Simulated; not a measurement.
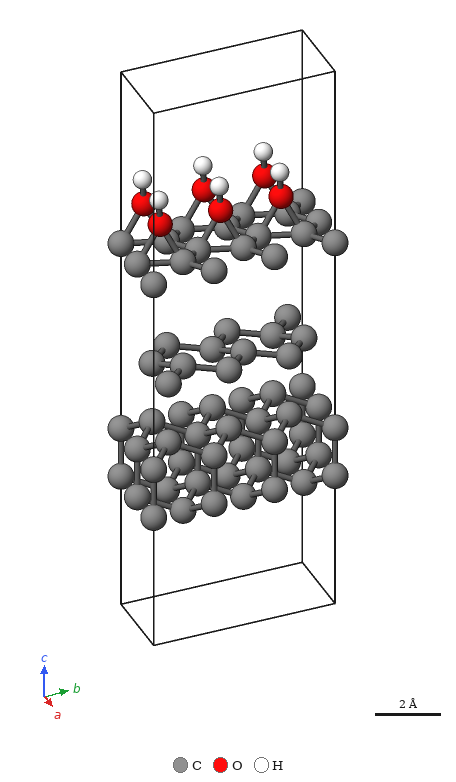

*The starting structure (ball-and-stick view of the 2 × 3 repeat of the cell, with the vacuum cut short, seen slightly off an axis). An atom can appear more than once, as a periodic image.*

Near neighbours in the periodic cell (some may lie outside the picture): C has 3 C at 1.47 to 1.54 Å; C has 4 C at 1.54 Å; C has 3 C at 1.45 Å and 1 O at 1.44 Å; O has 2 C at 1.44 Å and 1 H at 0.97 Å; H has 1 O at 0.97 Å.

C₈HO: geometry relaxation (part 1 of 3)

- system: C₈HO (slab, 10 atoms in the cell)
- method: DFT PBEsol, scalar-relativistic, plane waves, PAW, spin-polarised

The structure derives from an entry of the Crystallography Open Database. The input holds or restrains some coordinates. Forces given for the steps count only the free coordinates. It belongs to a series of runs on one base structure; here: OH put at a bridge C-C site.

## The program's output
```
Engine: dft, aarch64-unknown-linux-gnu
Pseudopotentials: kind: paw
Pseudopotential: C, paw, valence charge 4, recommended cutoff 420 eV (normal), C.paw
Pseudopotential: O, paw, valence charge 6, recommended cutoff 420 eV (normal), O.paw
Pseudopotential: H, paw, valence charge 1, recommended cutoff 420 eV (normal), H.paw
Functional definition: PBEsol
  exchange = pbesol_x
  correlation = pbesol_c
Crystal: 10 atoms, lattice volume = 145.186 Å³
Basis set: ecut = 420 eV, 2855 PW (Γ), exchange–correlation on 36×36×360 points (8 copies of the dense FFT grid, shifted against one another)
Bands: 30, of which v1, the nominal top of the filled ones, is band 20 counted from 1 (19 counted from 0)
Symmetry: 1 space group operations
k-points: 74 of 144 (time reversal used)
Non-local potential: C, projectors of the file, l = 0: 2, l = 1: 2, l = 2: 1
Non-local potential: O, projectors of the file, l = 0: 2, l = 1: 2, l = 2: 1
Non-local potential: H, projectors of the file, l = 0: 2, l = 1: 1
PAW form: soft (Blöchl's): semilocal exchange-correlation on the pseudo side does not see the compensation charge
PAW frozen core: C, regenerated for the run's functional, and the local potential with it (the file was generated under x = pbe(κ = 0.804, μ = 0.2195149727645171), c = pbe(β = 0.06672455060314922))
PAW frozen core: O, regenerated for the run's functional, and the local potential with it (the file was generated under x = pbe(κ = 0.804, μ = 0.2195149727645171), c = pbe(β = 0.06672455060314922))
PAW one-centre angular grid: C, 110 points (default); XC on 64 Gauss nodes
PAW one-centre angular grid: O, 110 points (default); XC on 64 Gauss nodes
PAW one-centre angular grid: H, 110 points (default); XC on 64 Gauss nodes
Starting moments: Σ|m| = 1 μB on 1 of 10 sites
Initial wavefunctions: pseudopotential atomic-orbital guess
Functional: x = pbesol(κ = 0.804, μ = 0.12345679012345678), c = pbesol(β = 0.046)
SCF iter   1: F=—  HF=-2544.645202 eV  |F-HF|=—  |Δ(HF+E_count)|=         —  Δρ=5.42e-2 (↑4.84e-2 ↓5.42e-2)  dr2=6.38e1  dr2_m=6.95e-1  M=0.015 μB ∫|m|=0.210 μB  β_m=0.30  ethr=3.10e-3  p=0.000 e·Å  D=1.72e-7 V/Å  ΔV_dip=-0.00 eV  dr2_dipole=3.52e1  V_vac-E_F(+/−)=7.66/7.66 eV  ⟨swp⟩=8.6  Hψ=26330  notcnv=0  defer=134
efield: sawtooth ramp at fractional position 0.9907 (placed from the atoms, in the widest stretch of the axis that holds none; the zero of the levels goes with the place), width 0.0400; the density the first Hamiltonian is built on has a dipole p = 0.000 e·Å; the dipole correction subtracts the counter field D = 1.72e-7 V/Å, which shifts the + side's vacuum level by -0.00 eV against the − side's; the planar-averaged density in the ramp window peaks in size at 6.4e-7 e/Å³
preconditioner: auto → LDOS  [metal: Δε(μ)=0.013 eV  Ē_g=17.030 eV  σ=0.050 eV  W_gap=0.15  n_scr=18 (ndim 8)  ℏωp=19.2 eV  f_vac=0.511  D(μ)=4.02/eV (n_scr^D=18)]
spin=Collinear: LDOS preconditioning applied to the charge; magnetization (m = ρ↑ − ρ↓) channel mixes plain (no charge-response kernel on spin).
SCF iter   2: F=—  HF=-2543.533067 eV  |F-HF|=—  |Δ(HF+E_count)|=    1.11e0  Δρ=4.46e-2 (↑3.56e-2 ↓4.46e-2)  dr2=1.60e2  dr2_m=3.51e-1  M=0.135 μB ∫|m|=0.165 μB  β_m=0.30  ethr=3.10e-3  p=0.310 e·Å  D=3.87e-1 V/Å  ΔV_dip=-10.27 eV  dr2_dipole=1.56e2  V_vac-E_F(+/−)=-1.69/8.59 eV  ⟨swp⟩=8.1  Hψ=14173  notcnv=0  defer=650  κ⁻¹=1.0e0(r=1)
SCF iter   3: F=—  HF=-2541.198270 eV  |F-HF|=—  |Δ(HF+E_count)|=    2.33e0  Δρ=3.16e-2 (↑2.94e-2 ↓3.16e-2)  dr2=3.22e1  dr2_m=1.84e-1  M=0.094 μB ∫|m|=0.133 μB  β_m=0.30  ethr=3.10e-3  p=0.102 e·Å  D=1.28e-1 V/Å  ΔV_dip=-3.39 eV  dr2_dipole=1.78e1  V_vac-E_F(+/−)=4.18/7.56 eV  ⟨swp⟩=4.2  Hψ=10022  notcnv=0  defer=790  κ⁻¹=5.5e-4(r=2)
SCF iter   4: F=—  HF=-2541.798497 eV  |F-HF|=—  |Δ(HF+E_count)|=   6.00e-1  Δρ=2.69e-2 (↑2.29e-2 ↓2.69e-2)  dr2=1.16e2  dr2_m=1.06e-1  M=0.084 μB ∫|m|=0.107 μB  β_m=0.30  ethr=3.10e-3  p=0.223 e·Å  D=2.78e-1 V/Å  ΔV_dip=-7.38 eV  dr2_dipole=9.41e1  V_vac-E_F(+/−)=0.45/7.82 eV  ⟨swp⟩=5.8  Hψ=11514  notcnv=0  defer=631  κ⁻¹=2.2e-4(r=3)
SCF iter   5: F=—  HF=-2540.033485 eV  |F-HF|=—  |Δ(HF+E_count)|=    1.77e0  Δρ=1.10e-2 (↑7.81e-3 ↓1.10e-2)  dr2=1.77e0  dr2_m=6.02e-2  M=0.030 μB ∫|m|=0.069 μB  β_m=0.30  ethr=3.10e-3  p=0.118 e·Å  D=1.47e-1 V/Å  ΔV_dip=-3.91 eV  dr2_dipole=9.55e-1  V_vac-E_F(+/−)=3.07/6.95 eV  ⟨swp⟩=3.9  Hψ=8847  notcnv=0  defer=696  κ⁻¹=1.8e-4(r=4)
SCF iter   6: F=—  HF=-2540.110973 eV  |F-HF|=—  |Δ(HF+E_count)|=   7.75e-2  Δρ=1.02e-2 (↑7.51e-3 ↓1.02e-2)  dr2=4.81e0  dr2_m=3.43e-2  M=0.026 μB ∫|m|=0.056 μB  β_m=0.30  ethr=3.10e-3  p=0.165 e·Å  D=2.06e-1 V/Å  ΔV_dip=-5.47 eV  dr2_dipole=3.82e0  V_vac-E_F(+/−)=1.57/7.01 eV  ⟨swp⟩=2.8  Hψ=6050  notcnv=0  defer=650  κ⁻¹=5.7e-6(r=5)
SCF iter   7: F=—  HF=-2540.827942 eV  |F-HF|=—  |Δ(HF+E_count)|=   7.17e-1  Δρ=1.28e-2 (↑1.17e-2 ↓1.28e-2)  dr2=3.38e1  dr2_m=1.93e-2  M=0.040 μB ∫|m|=0.057 μB  β_m=0.30  ethr=3.10e-3  p=0.295 e·Å  D=3.68e-1 V/Å  ΔV_dip=-9.77 eV  dr2_dipole=4.21e1  V_vac-E_F(+/−)=-2.65/7.09 eV  ⟨swp⟩=6.3  Hψ=9843  notcnv=0  defer=643  κ⁻¹=4.4e-6(r=6)
SCF iter   8: F=—  HF=-2540.064383 eV  |F-HF|=—  |Δ(HF+E_count)|=   7.64e-1  Δρ=4.37e-3 (↑3.50e-3 ↓4.37e-3)  dr2=1.35e-1  dr2_m=1.08e-2  M=0.026 μB ∫|m|=0.049 μB  β_m=0.30  ethr=3.10e-3  p=0.191 e·Å  D=2.38e-1 V/Å  ΔV_dip=-6.33 eV  dr2_dipole=1.29e-1  V_vac-E_F(+/−)=0.55/6.85 eV  ⟨swp⟩=4.5  Hψ=8126  notcnv=0  defer=679  κ⁻¹=3.5e-6(r=7)
SCF iter   9: F=—  HF=-2540.069553 eV  |F-HF|=—  |Δ(HF+E_count)|=   5.17e-3  Δρ=3.54e-3 (↑2.68e-3 ↓3.54e-3)  dr2=2.05e-1  dr2_m=6.39e-3  M=0.026 μB ∫|m|=0.052 μB  β_m=0.42  ethr=3.46e-4  p=0.192 e·Å  D=2.39e-1 V/Å  ΔV_dip=-6.34 eV  dr2_dipole=2.39e-1  V_vac-E_F(+/−)=0.41/6.73 eV  ⟨swp⟩=2.5  Hψ=6634  notcnv=0  defer=711
Mixer restart at iter 9: flushing history
spin-set hold released at iteration 9 (site moments contracting): the magnetisation degrees of freedom join the quasi-Newton model from the next iteration; the mixer history was flushed
SCF iter  10: F=—  HF=-2540.045104 eV  |F-HF|=—  |Δ(HF+E_count)|=   2.44e-2  Δρ=2.65e-3 (↑1.66e-3 ↓2.65e-3)  dr2=7.93e-2  dr2_m=3.14e-3  M=0.041 μB ∫|m|=0.070 μB  β_m=0.52  ethr=3.46e-4  p=0.152 e·Å  D=1.90e-1 V/Å  ΔV_dip=-5.04 eV  dr2_dipole=1.07e-1  V_vac-E_F(+/−)=1.59/6.62 eV  ⟨swp⟩=4.2  Hψ=5293  notcnv=0  defer=712
density mixer auto → msr1: a metal under ldos (density of states about μ 1.01 of a free-electron gas's, 18 screened modes)
SCF iter  11: F=—  HF=-2540.034178 eV  |F-HF|=—  |Δ(HF+E_count)|=   1.09e-2  Δρ=2.55e-3 (↑2.55e-3 ↓2.05e-3)  dr2=1.23e-2  dr2_m=6.69e-3  M=0.123 μB ∫|m|=0.182 μB  β_m=0.76  ethr=2.03e-4  p=0.093 e·Å  D=1.16e-1 V/Å  ΔV_dip=-3.09 eV  dr2_dipole=1.53e-3  V_vac-E_F(+/−)=3.28/6.37 eV  ⟨swp⟩=4.2  Hψ=6411  notcnv=0  defer=755
SCF iter  12: F=—  HF=-2540.048375 eV  |F-HF|=—  |Δ(HF+E_count)|=   1.42e-2  Δρ=3.98e-3 (↑3.98e-3 ↓3.81e-3)  dr2=1.30e-2  dr2_m=2.00e-2  M=0.222 μB ∫|m|=0.370 μB  β_m=0.88  ethr=3.14e-5  p=0.081 e·Å  D=1.01e-1 V/Å  ΔV_dip=-2.68 eV  dr2_dipole=4.09e-3  V_vac-E_F(+/−)=3.59/6.27 eV  ⟨swp⟩=3.2  Hψ=7491  notcnv=0  defer=744
SCF iter  13: F=—  HF=-2540.085621 eV  |F-HF|=—  |Δ(HF+E_count)|=   3.72e-2  Δρ=4.74e-3 (↑4.74e-3 ↓4.31e-3)  dr2=4.04e-3  dr2_m=2.72e-2  M=0.294 μB ∫|m|=0.626 μB  β_m=0.94  ethr=3.14e-5  p=0.073 e·Å  D=9.13e-2 V/Å  ΔV_dip=-2.42 eV  dr2_dipole=2.18e-3  V_vac-E_F(+/−)=3.76/6.18 eV  ⟨swp⟩=2.8  Hψ=6913  notcnv=0  defer=734
SCF iter  14: F=—  HF=-2540.096940 eV  |F-HF|=—  |Δ(HF+E_count)|=   1.13e-2  Δρ=4.60e-3 (↑4.60e-3 ↓4.53e-3)  dr2=7.45e-3  dr2_m=2.74e-2  M=0.288 μB ∫|m|=0.705 μB  β_m=0.49  ethr=1.04e-5  p=0.074 e·Å  D=9.21e-2 V/Å  ΔV_dip=-2.44 eV  dr2_dipole=1.95e-3  V_vac-E_F(+/−)=3.65/6.10 eV  ⟨swp⟩=2.4  Hψ=7276  notcnv=0  defer=731
SCF iter  15: F=—  HF=-2540.104061 eV  |F-HF|=—  |Δ(HF+E_count)|=   7.12e-3  Δρ=5.11e-3 (↑5.11e-3 ↓4.52e-3)  dr2=1.96e-2  dr2_m=3.06e-2  M=0.270 μB ∫|m|=0.805 μB  β_m=0.23  ethr=1.04e-5  p=0.079 e·Å  D=9.87e-2 V/Å  ΔV_dip=-2.62 eV  dr2_dipole=1.04e-2  V_vac-E_F(+/−)=3.48/6.10 eV  ⟨swp⟩=2.8  Hψ=7182  notcnv=0  defer=730
SCF iter  16: F=-2540.157904 eV  HF=-2540.141605 eV  |F-HF|=1.63e-2  |Δ(HF+E_count)|=   3.75e-2  Δρ=3.93e-3 (↑3.93e-3 ↓3.91e-3)  dr2=4.15e-3  dr2_m=2.03e-2  M=0.281 μB ∫|m|=0.970 μB  β_m=0.22  ethr=1.04e-5  p=0.078 e·Å  D=9.67e-2 V/Å  ΔV_dip=-2.57 eV  dr2_dipole=8.97e-4  V_vac-E_F(+/−)=3.49/6.06 eV  ⟨swp⟩=2.7  Hψ=7352  notcnv=0  defer=730
SCF iter  17: F=-2540.175799 eV  HF=-2540.166732 eV  |F-HF|=9.07e-3  |Δ(HF+E_count)|=   2.51e-2  Δρ=2.87e-3 (↑2.79e-3 ↓2.87e-3)  dr2=2.50e-3  dr2_m=1.04e-2  M=0.281 μB ∫|m|=1.108 μB  β_m=0.36  ethr=1.04e-5  p=0.075 e·Å  D=9.31e-2 V/Å  ΔV_dip=-2.47 eV  dr2_dipole=4.51e-5  V_vac-E_F(+/−)=3.52/5.99 eV  ⟨swp⟩=2.4  Hψ=7288  notcnv=0  defer=728
SCF iter  18: F=-2540.137956 eV  HF=-2540.180459 eV  |F-HF|=4.25e-2  |Δ(HF+E_count)|=   1.37e-2  Δρ=2.06e-3 (↑2.06e-3 ↓1.73e-3)  dr2=3.12e-2  dr2_m=4.00e-3  M=0.253 μB ∫|m|=1.470 μB  β_m=0.96  ethr=6.41e-6  p=0.067 e·Å  D=8.36e-2 V/Å  ΔV_dip=-2.22 eV  dr2_dipole=1.70e-2  V_vac-E_F(+/−)=3.57/5.79 eV  ⟨swp⟩=3.9  Hψ=11066  notcnv=0  defer=727  recentre
SCF iter  19: F=-2540.185867 eV  HF=-2540.187107 eV  |F-HF|=1.24e-3  |Δ(HF+E_count)|=   6.65e-3  Δρ=8.05e-4 (↑7.17e-4 ↓8.05e-4)  dr2=1.76e-3  dr2_m=5.69e-4  M=0.279 μB ∫|m|=1.293 μB  β_m=0.89  ethr=6.41e-6  p=0.065 e·Å  D=8.12e-2 V/Å  ΔV_dip=-2.16 eV  dr2_dipole=3.57e-4  V_vac-E_F(+/−)=3.61/5.77 eV  ⟨swp⟩=3.4  Hψ=10258  notcnv=0  defer=730
SCF iter  20: F=-2540.187667 eV  HF=-2540.187809 eV  |F-HF|=1.42e-4  |Δ(HF+E_count)|=   7.02e-4  Δρ=1.76e-4 (↑1.76e-4 ↓1.56e-4)  dr2=1.68e-4  dr2_m=2.00e-5  M=0.275 μB ∫|m|=1.346 μB  β_m=0.84  ethr=4.51e-6  p=0.065 e·Å  D=8.04e-2 V/Å  ΔV_dip=-2.13 eV  dr2_dipole=1.85e-5  V_vac-E_F(+/−)=3.59/5.72 eV  ⟨swp⟩=2.3  Hψ=6969  notcnv=0  defer=726
SCF iter  21: F=-2540.187781 eV  HF=-2540.187811 eV  |F-HF|=3.00e-5  |Δ(HF+E_count)|=   2.04e-6  Δρ=1.01e-4 (↑1.01e-4 ↓9.52e-5)  dr2=2.75e-5  dr2_m=1.17e-5  M=0.276 μB ∫|m|=1.343 μB  β_m=0.81  ethr=4.32e-7  p=0.065 e·Å  D=8.08e-2 V/Å  ΔV_dip=-2.14 eV  dr2_dipole=1.70e-5  V_vac-E_F(+/−)=3.58/5.73 eV  ⟨swp⟩=2.1  Hψ=6455  notcnv=0  defer=729
SCF iter  22: F=-2540.187825 eV  HF=-2540.187837 eV  |F-HF|=1.13e-5  |Δ(HF+E_count)|=   2.57e-5  Δρ=3.78e-5 (↑3.78e-5 ↓1.10e-5)  dr2=9.70e-6  dr2_m=6.48e-7  M=0.278 μB ∫|m|=1.334 μB  β_m=0.91  ethr=5.77e-8  p=0.065 e·Å  D=8.07e-2 V/Å  ΔV_dip=-2.14 eV  dr2_dipole=3.11e-6  V_vac-E_F(+/−)=3.59/5.73 eV  ⟨swp⟩=30.4  Hψ=58717  notcnv=0
SCF iter  23: F=-2540.187815 eV  HF=-2540.187837 eV  |F-HF|=2.17e-5  |Δ(HF+E_count)|=   3.39e-7  Δρ=3.50e-5 (↑3.50e-5 ↓1.99e-5)  dr2=1.59e-5  dr2_m=6.57e-7  M=0.278 μB ∫|m|=1.332 μB  β_m=0.84  ethr=2.49e-8  p=0.065 e·Å  D=8.07e-2 V/Å  ΔV_dip=-2.14 eV  dr2_dipole=7.13e-6  V_vac-E_F(+/−)=3.59/5.73 eV  ⟨swp⟩=17.0  Hψ=40397  notcnv=0
SCF iter  24: F=-2540.187822 eV  HF=-2540.187837 eV  |F-HF|=1.44e-5  |Δ(HF+E_count)|=   3.78e-7  Δρ=3.09e-5 (↑3.09e-5 ↓2.08e-5)  dr2=1.11e-5  dr2_m=6.27e-7  M=0.278 μB ∫|m|=1.332 μB  β_m=0.70  ethr=2.49e-8  p=0.065 e·Å  D=8.07e-2 V/Å  ΔV_dip=-2.14 eV  dr2_dipole=4.26e-6  V_vac-E_F(+/−)=3.59/5.73 eV  ⟨swp⟩=14.8  Hψ=35840  notcnv=0
SCF iter  25: F=-2540.187837 eV  HF=-2540.187837 eV  |F-HF|=3.10e-7  |Δ(HF+E_count)|=   4.94e-7  Δρ=4.40e-6 (↑4.29e-6 ↓4.40e-6)  dr2=3.21e-7  dr2_m=1.66e-8  M=0.278 μB ∫|m|=1.333 μB  ethr=2.49e-8  p=0.065 e·Å  D=8.07e-2 V/Å  ΔV_dip=-2.14 eV  dr2_dipole=1.78e-7  V_vac-E_F(+/−)=3.58/5.73 eV  ⟨swp⟩=14.7  Hψ=37557  notcnv=0
at 1 of the mixer's solves, the last at iteration 15, it left a direction of its history that read negative out of its fit and stepped the other way along it
SCF 1 converged in 25 iterations: F = -2540.187837 eV  dr2 = 3.21e-7
  greatest PAW one-centre occupation: 0.875 electrons in one spin orbital (limit 2), on the O atom at site 8 (counted from 0), in its partial waves of l = 0
relax step   1: F+E_penalty+E_count = -2540.18783686 eV  Δ(F+E_penalty+E_count) = +0.000e0 eV  max|allowed force component| = 5.895e0 eV/Å  Δτ_max = 0.0000 Å  (25 SCF iters, dr2 threshold 2.25e-5 eV, accepted)
Initial density: handed on by an earlier stage of this run
Starting moments: Σ|m| = 1 μB on 1 of 10 sites; this step starts from the density that it was given
Initial wavefunctions: those handed on with the density
SCF iter   1: F=—  HF=-2541.264778 eV  |F-HF|=—  |Δ(HF+E_count)|=         —  Δρ=1.66e-2 (↑1.37e-2 ↓1.66e-2)  dr2=2.63e0  dr2_m=3.18e-2  M=0.417 μB ∫|m|=1.329 μB  β_m=0.60  ethr=3.10e-3  p=0.065 e·Å  D=8.07e-2 V/Å  ΔV_dip=-2.14 eV  dr2_dipole=7.42e-1  V_vac-E_F(+/−)=3.98/6.12 eV  ⟨swp⟩=5.7  Hψ=17674  notcnv=0  defer=217
efield: sawtooth ramp at fractional position 0.9907 (handed on by an earlier solve), width 0.0400; the density the first Hamiltonian is built on has a dipole p = 0.065 e·Å; the dipole correction subtracts the counter field D = 8.07e-2 V/Å, which shifts the + side's vacuum level by -2.14 eV against the − side's; the planar-averaged density in the ramp window peaks in size at 2.2e-6 e/Å³
preconditioner: auto → LDOS  [metal: Δε(μ)=0.011 eV  Ē_g=15.847 eV  σ=0.050 eV  W_gap=0.12  n_scr=18 (ndim 8)  ℏωp=19.2 eV  f_vac=0.509  D(μ)=1.60/eV (n_scr^D=10)]
spin=Collinear: LDOS preconditioning applied to the charge; magnetization (m = ρ↑ − ρ↓) channel mixes plain (no charge-response kernel on spin).
SCF iter   2: F=—  HF=-2541.141047 eV  |F-HF|=—  |Δ(HF+E_count)|=   1.24e-1  Δρ=1.03e-2 (↑9.10e-3 ↓1.03e-2)  dr2=1.42e0  dr2_m=6.57e-3  M=0.396 μB ∫|m|=1.325 μB  β_m=0.54  ethr=3.10e-3  p=0.068 e·Å  D=8.47e-2 V/Å  ΔV_dip=-2.25 eV  dr2_dipole=4.78e-1  V_vac-E_F(+/−)=3.79/6.04 eV  ⟨swp⟩=1.5  Hψ=5827  notcnv=0  defer=443
density mixer auto → msr1: a metal under ldos (density of states about μ 0.64 of a free-electron gas's, 18 screened modes)
SCF iter   3: F=—  HF=-2541.047788 eV  |F-HF|=—  |Δ(HF+E_count)|=   9.33e-2  Δρ=2.08e-3 (↑2.08e-3 ↓1.93e-3)  dr2=1.54e-2  dr2_m=3.94e-3  M=0.428 μB ∫|m|=1.286 μB  β_m=0.64  ethr=3.10e-3  p=0.067 e·Å  D=8.37e-2 V/Å  ΔV_dip=-2.22 eV  dr2_dipole=2.71e-3  V_vac-E_F(+/−)=3.52/5.74 eV  ⟨swp⟩=2.0  Hψ=4441  notcnv=0  defer=444
SCF iter   4: F=—  HF=-2541.052675 eV  |F-HF|=—  |Δ(HF+E_count)|=   4.89e-3  Δρ=8.55e-4 (↑8.55e-4 ↓5.50e-4)  dr2=2.01e-3  dr2_m=4.08e-4  M=0.432 μB ∫|m|=1.272 μB  β_m=0.80  ethr=3.94e-5  p=0.067 e·Å  D=8.36e-2 V/Å  ΔV_dip=-2.22 eV  dr2_dipole=1.12e-4  V_vac-E_F(+/−)=3.48/5.70 eV  ⟨swp⟩=2.6  Hψ=9318  notcnv=0  defer=715
SCF iter   5: F=—  HF=-2541.053345 eV  |F-HF|=—  |Δ(HF+E_count)|=   6.70e-4  Δρ=3.34e-4 (↑3.34e-4 ↓2.30e-4)  dr2=5.71e-4  dr2_m=5.18e-5  M=0.438 μB ∫|m|=1.258 μB  β_m=0.79  ethr=5.16e-6  p=0.069 e·Å  D=8.56e-2 V/Å  ΔV_dip=-2.27 eV  dr2_dipole=1.52e-5  V_vac-E_F(+/−)=3.44/5.71 eV  ⟨swp⟩=2.2  Hψ=6809  notcnv=0  defer=715
SCF iter   6: F=—  HF=-2541.053368 eV  |F-HF|=—  |Δ(HF+E_count)|=   2.37e-5  Δρ=1.83e-4 (↑1.83e-4 ↓8.42e-5)  dr2=1.45e-4  dr2_m=2.00e-5  M=0.439 μB ∫|m|=1.253 μB  β_m=0.90  ethr=1.46e-6  p=0.069 e·Å  D=8.58e-2 V/Å  ΔV_dip=-2.28 eV  dr2_dipole=3.49e-5  V_vac-E_F(+/−)=3.43/5.71 eV  ⟨swp⟩=2.4  Hψ=6310  notcnv=0  defer=712
iter 7 did not close the SCF: its close was put off for a magnetic moment that had not settled (scf_convergence_deferred on its scf_iter line)
SCF iter   7: F=-2541.053384 eV  HF=-2541.053400 eV  |F-HF|=1.61e-5  |Δ(HF+E_count)|=   3.13e-5  Δρ=7.32e-5 (↑7.32e-5 ↓6.57e-5)  dr2=2.28e-5  dr2_m=4.89e-6  M=0.441 μB ∫|m|=1.247 μB  β_m=0.93  ethr=2.56e-7  p=0.069 e·Å  D=8.62e-2 V/Å  ΔV_dip=-2.29 eV  dr2_dipole=1.25e-6  V_vac-E_F(+/−)=3.42/5.71 eV  ⟨swp⟩=23.6  Hψ=50861  notcnv=0
SCF iter   8: F=-2541.053405 eV  HF=-2541.053407 eV  |F-HF|=2.42e-6  |Δ(HF+E_count)|=   7.68e-6  Δρ=3.70e-5 (↑3.70e-5 ↓2.12e-5)  dr2=4.04e-6  dr2_m=7.54e-7  M=0.442 μB ∫|m|=1.244 μB  ethr=5.83e-8  p=0.069 e·Å  D=8.62e-2 V/Å  ΔV_dip=-2.29 eV  dr2_dipole=4.74e-10  V_vac-E_F(+/−)=3.42/5.71 eV  ⟨swp⟩=15.5  Hψ=41253  notcnv=0
SCF 2 converged in 8 iterations: F = -2541.053405 eV  dr2 = 4.04e-6
  greatest PAW one-centre occupation: 0.874 electrons in one spin orbital (limit 2), on the O atom at site 8 (counted from 0), in its partial waves of l = 0
```

Cost: the PBEsol relaxation behind this (10 atoms in its input) took 18 min on 2 threads of Arm Neoverse V1, with a peak memory of 0.73 GiB. The command was `dft run input.yaml --threads 2 --pin off --max-ram 5120MiB --backend cpu --events-out ev --progress --plain --runs-dir out`. The host was shared, and the program was a development build.
